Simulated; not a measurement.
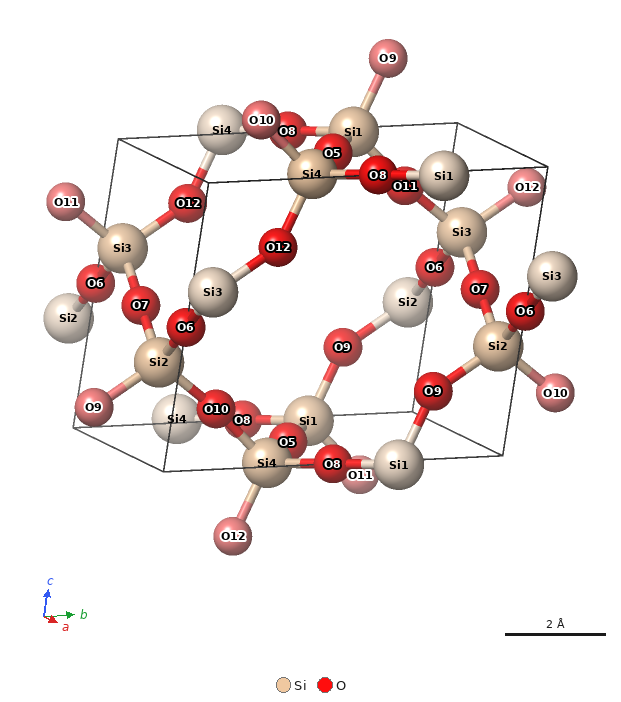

Fig. 1: The structure (ball-and-stick view of the cell of the calculation, set on other vectors, seen slightly off an axis; neighbours outside the cell are drawn fainter; atoms are numbered from 1 in the order of the input). An atom can appear more than once, as a periodic image. Near neighbours in the periodic cell (some may lie outside the picture): Si has 4 O at 1.62 to 1.64 Å; O has 2 Si at 1.62 to 1.64 Å.

## SiO₂: a changed input and its effect

System: SiO₂ (P-1, 12 atoms in the cell).
Method of run 1: DFT PBE, scalar-relativistic, plane waves, PAW, no spin polarisation.

The structure derives from a Materials Project entry. Text and figures count atoms from 1; the logs count them from 0 in places.

### The input, run 1
```yaml
crystal:
  lattice:
    - [-4.5052549898, 4.5052549898, 2.6365112355]
    - [4.5052549898, -4.5052549898, 2.6365112355]
    - [4.2554801124, 4.7550298672, -2.4903409805]
  atoms:
    - { symbol: Si, position: [0.1725279097, 0.1874462417, 0.3538964647] }
    - { symbol: Si, position: [0.8301639374, 0.1839702963, 0.0149101736] }
    - { symbol: Si, position: [0.1698360626, 0.8160297037, -0.0149101736] }
    - { symbol: Si, position: [0.8274720903, 0.8125537583, 0.6461035353] }
    - { symbol: O, position: [0.5, 0.5, 0.5] }
    - { symbol: O, position: [0.0, 0.5, 0.0] }
    - { symbol: O, position: [0.5, 0.0, 0.0] }
    - { symbol: O, position: [0.0, 0.0, 0.5] }
    - { symbol: O, position: [0.0017833668, 0.238404734, 0.2364647481] }
    - { symbol: O, position: [0.8168626635, -0.0032630609, 0.8201519543] }
    - { symbol: O, position: [0.1831373365, 0.0032630609, 0.1798480457] }
    - { symbol: O, position: [-0.0017833668, 0.761595266, 0.7635352519] }
basis:
  ecutwfc: 420
kpoints:
  mp_grid: { grid: [6, 6, 6] }
  band_path: { path: [VBM, CBM], npoints: 2 }
hamiltonian:
  xc: pbe
scf:
  occupations: { method: gaussian, width: 0.02 }
output:
  forces: true
  stress: true
  eigenvalues: true
checkpoint:
  read: start.run
  write: ck
  compress: false
  write_wavefunctions: false
  write_every: 100000
```

Launched with:
```bash
dft run input.yaml --threads 2 --pin off --max-ram 5120MiB --backend cpu --events-out ev --progress --plain --runs-dir out
```

Hardware: 2 threads of Arm Neoverse V2, 24 GiB of memory available, shared host.

### Output, shortened to warnings, some set-up lines, iterations and results (run 1)
```
Basis set: ecut = 420 eV, 4203 PW (Γ), exchange–correlation on 96×96×96 points (8 copies of the dense FFT grid, shifted against one another)
Symmetry: 2 space group operations
k-points: 112 of 216
Initial density: read from a saved state, or passed on in memory by an earlier SCF of this step, an earlier step, the calling program or the single point that the run made first
[...]
SCF iter   1: F=—  HF=-7096.211622 eV  |F-HF|=—  |Δ(HF+E_count)|=         —  Δρ=4.85e-6  dr2=5.43e-8  ethr=3.11e-7  ⟨swp⟩=4.4  Hψ=39929  notcnv=0
SCF iter   2: F=—  HF=-7096.211640 eV  |F-HF|=—  |Δ(HF+E_count)|=   1.78e-5  Δρ=2.90e-6  dr2=2.18e-8  ethr=8.48e-11  ⟨swp⟩=9.2  Hψ=24555  notcnv=0
SCF iter   3: F=-7096.211640 eV  HF=-7096.211640 eV  |F-HF|=2.56e-9  |Δ(HF+E_count)|=   3.41e-9  Δρ=1.93e-6  dr2=7.33e-9  ethr=3.40e-11  ⟨swp⟩=2.0  Hψ=16098  notcnv=0
SCF 1 converged in 3 iterations: F = -7096.211640 eV  dr2 = 7.33e-9
NSCF: frozen V_eff on 112 k-points
NSCF: frozen V_eff on 112 k-points
NSCF: frozen V_eff on 112 k-points
NSCF: frozen V_eff on 103 k-points
NSCF: frozen V_eff on 44 k-points
NSCF: frozen V_eff on 42 k-points
NSCF: frozen V_eff on 14 k-points
NSCF: frozen V_eff on 15 k-points
NSCF: frozen V_eff on 3 k-points
SCF converged after 3 iterations
Free energy (F): -7096.211640 eV
Harris-Foulkes:  -7096.211640 eV  (|F-HF|=2.56e-9)
Internal energy: -7096.211640 eV  (E = F + TS)
E sigma→0 (E₀):  -7096.211640 eV
Fermi energy:    2.468449 eV
--- Per-component energies (eV) ---
  E_band       = -457.430939
  E_kinetic    = 1604.137727
  E_local      = -5466.321045  (includes V_loc(G=0)·N_el)
  E_nonlocal   = 478.384385
  E_hartree    = 2088.649202
  E_xc         = -814.043156
  E_vxc        = -944.511180  (∫ρ·V_xc dr)
  E_paw        = -3325.011632  (= ΣΔE_a)
  E_vpaw       = -306.443696  (= ΣTr[D̂ρ^β])
  E_aug_tail   = 0.020820  (compensation charges beyond the density's cutoff)
  E_ewald      = -1662.027941
  E_smearing   = -0.000000  (= −TS)
  E_closure    = 0.000000  (closes the sum)
  Σ components = -7096.211640   (vs F -7096.211640, Δ=0.00e0)
--- Forces (eV/Å), atoms counted from 1 ---
  atom   1  Si    -0.00079086    -0.00052510     0.00030252
  atom   2  Si    -0.00038202     0.00086052     0.00014624
  atom   3  Si     0.00038202    -0.00086052    -0.00014624
  atom   4  Si     0.00079086     0.00052510    -0.00030252
  atom   5  O      0.00000000     0.00000000     0.00000000
  atom   6  O      0.00000000     0.00000000     0.00000000
  atom   7  O      0.00000000     0.00000000     0.00000000
  atom   8  O      0.00000000     0.00000000     0.00000000
  atom   9  O      0.00005885    -0.00016556    -0.00019446
  atom  10  O     -0.00029917     0.00007338    -0.00002216
  atom  11  O      0.00029917    -0.00007338     0.00002216
  atom  12  O     -0.00005885     0.00016556     0.00019446
  max |Σ_I F_I| component: 6.78e-21 eV/Å
--- Stress (GPa, compression-positive) ---
       -0.260903       0.000551      -0.707627
        0.000549      -2.857210      -0.805282
       -0.707628      -0.805282      -1.394904
  P = ⅓ Tr σ = -1.5043 GPa (-15.043 kbar)
```

The input of run 2 differs as follows (lines with − go, lines with + come):
```diff
-  band_path: { path: [VBM, CBM], npoints: 2 }
+  max_iter: 75
-checkpoint:
-  read: start.run
-  write: ck
-  compress: false
-  write_wavefunctions: false
-  write_every: 100000
+magnetization:
+  spin_polarized: true
+  initial_magnetization: 7
```

Predict how the results change.

The energy is the same within 0.01 meV per atom. With spin allowed, the absolute moment of the cell comes to 0.00 μB.

### Output, shortened to warnings, some set-up lines, iterations and results (run 2)
```
WARN: the starting moments were not kept: the SCF closed with an absolute magnetisation of 3.8e-6 μB, where they sum to 7 μB in size (12 sites). That is at most 0.1 of that sum. Measured as dr2_m measures the in/out step, that magnetisation stands 7.9e-13 eV from none, at or under the dr2_threshold of 1.0e-7 eV: it is no larger than a step whose dr2_m would equal this threshold. The system may …
Basis set: ecut = 420 eV, 4203 PW (Γ), exchange–correlation on 96×96×96 points (8 copies of the dense FFT grid, shifted against one another)
Symmetry: 2 space group operations
k-points: 112 of 216
Initial density: superposition of atomic densities (chi_scale 0.1, normalization cell, long waves kept (reshape's long-wave potential 0.03 eV rms))
[...]
SCF iter   1: F=—  HF=-7070.254283 eV  |F-HF|=—  |Δ(HF+E_count)|=         —  Δρ=4.29e-2 (↑3.88e-2 ↓4.29e-2)  dr2=1.01e1  dr2_m=4.00e-1  M=7.000 μB ∫|m|=7.000 μB  β_m=1.00  …
SCF iter   2: F=—  HF=-7098.267394 eV  |F-HF|=—  |Δ(HF+E_count)|=         —  Δρ=6.88e-2 (↑2.98e-2 ↓6.88e-2)  dr2=1.26e1  dr2_m=2.70e0  M=0.000 μB ∫|m|=0.560 μB  β_m=0.30  …
SCF iter   3: F=—  HF=-7095.987198 eV  |F-HF|=—  |Δ(HF+E_count)|=    2.28e0  Δρ=3.74e-2 (↑2.69e-2 ↓3.74e-2)  dr2=2.83e0  dr2_m=1.41e0  M=0.000 μB ∫|m|=0.418 μB  β_m=0.30  …
SCF iter   4: F=—  HF=-7095.833564 eV  |F-HF|=—  |Δ(HF+E_count)|=   1.54e-1  Δρ=2.56e-2 (↑2.56e-2 ↓1.85e-2)  dr2=5.18e-1  dr2_m=7.34e-1  M=0.000 μB ∫|m|=0.322 μB  β_m=0.30  …
SCF iter   5: F=—  HF=-7096.015492 eV  |F-HF|=—  |Δ(HF+E_count)|=   1.82e-1  Δρ=1.44e-2 (↑1.33e-2 ↓1.44e-2)  dr2=1.75e-2  dr2_m=3.72e-1  M=0.000 μB ∫|m|=0.252 μB  β_m=0.30  …
[... 6 lines ...]
SCF iter  12: F=—  HF=-7096.211641 eV  |F-HF|=—  |Δ(HF+E_count)|=   6.01e-6  Δρ=2.67e-5 (↑2.32e-5 ↓2.67e-5)  dr2=3.62e-6  dr2_m=6.96e-8  M=0.000 μB ∫|m|=0.000 μB  β_m=0.70  …
SCF iter  13: F=—  HF=-7096.211640 eV  |F-HF|=—  |Δ(HF+E_count)|=   1.00e-6  Δρ=4.56e-6 (↑4.25e-6 ↓4.56e-6)  dr2=1.12e-8  dr2_m=3.52e-8  M=0.000 μB ∫|m|=0.000 μB  β_m=0.85  …
SCF iter  14: F=—  HF=-7096.211640 eV  |F-HF|=—  |Δ(HF+E_count)|=   5.45e-8  Δρ=1.90e-6 (↑1.90e-6 ↓1.52e-6)  dr2=1.60e-8  dr2_m=3.61e-10  M=0.000 μB ∫|m|=0.000 μB  β_m=0.67  …
SCF iter  15: F=-7096.211640 eV  HF=-7096.211640 eV  |F-HF|=2.03e-10  |Δ(HF+E_count)|=   4.41e-9  Δρ=1.25e-7 (↑1.09e-7 ↓1.25e-7)  dr2=4.05e-11  dr2_m=2.23e-11  M=0.000 μB …
SCF 1 converged in 15 iterations: F = -7096.211640 eV  dr2 = 4.05e-11
WARN: the starting moments were not kept: the SCF closed with an absolute magnetisation of 3.8e-6 μB, where they sum to 7 μB in size (12 sites). That is at most 0.1 of that sum. Measured as dr2_m measures the in/out step, that magnetisation stands 7.9e-13 eV from none, at or under the dr2_threshold …
SCF converged after 15 iterations
Magnetization: 0.0000 μB (32.0000 up, 32.0000 down)
Absolute magnetization: 0.0000 μB (∫|ρ↑−ρ↓|, with the PAW one-centre terms)
Spin contamination: 0.0000 ħ² per cell (⟨S²⟩ above its minimum at these occupations)
Per-site moments (μB) at R_I (Å): [(-7.827162934030417e-8, 0.666646494997678), (-7.91959091766049e-8, 0.6679489135657442), (-7.919590916368407e-8, 0.6679489135657438), (-7.82716293536198e-8, 0.6666464949976781), (-6.550204383326282e-8, 0.6702251205034293), (-1.1117636202952755e-7, …
Free energy (F): -7096.211640 eV
Harris-Foulkes:  -7096.211640 eV  (|F-HF|=2.03e-10)
Internal energy: -7096.211640 eV  (E = F + TS)
[...]
```

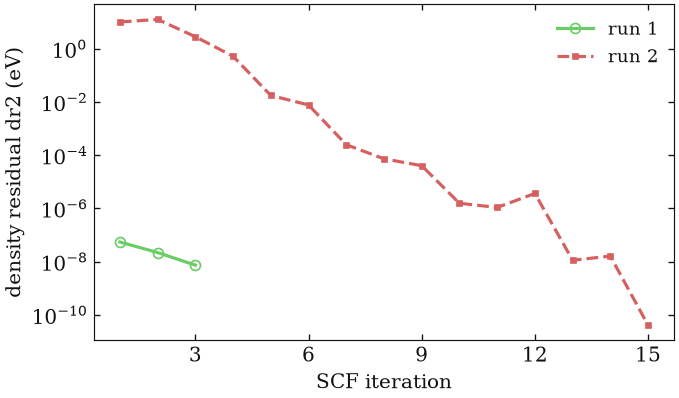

Fig. 2: Convergence of the two runs: density residual dr2 against the SCF iteration. Run 1 takes 3 iterations in all, and run 2 takes 15.

### The two runs side by side

| quantity | run 1 | run 2 |
| --- | --- | --- |
| outcome | converged | converged |
| free energy per atom (eV) | −591.3510 | −591.3510 |
| gap on the mesh (eV) | 5.30 | 5.30 |
| pressure (GPa) | −1.50 | −1.50 |
| largest force (eV/Å) | 0.001 | 0.001 |
| irreducible k-points | 112 | 112 |
| plane waves at Γ | 4203 | 4203 |
| net moment of the cell (μB) | – | 0.00 |
| absolute moment of the cell (μB) | – | 0.00 |
| wall time (shared host) | 76 s | 99 s |

For run 2: This input holds a deliberate fault: a spin that needn't suit the system (`magnetization`). It hardly changed the energy here: the run converged to that of the sound run within 1 meV per atom. Warnings: starting moments were lost or changed.
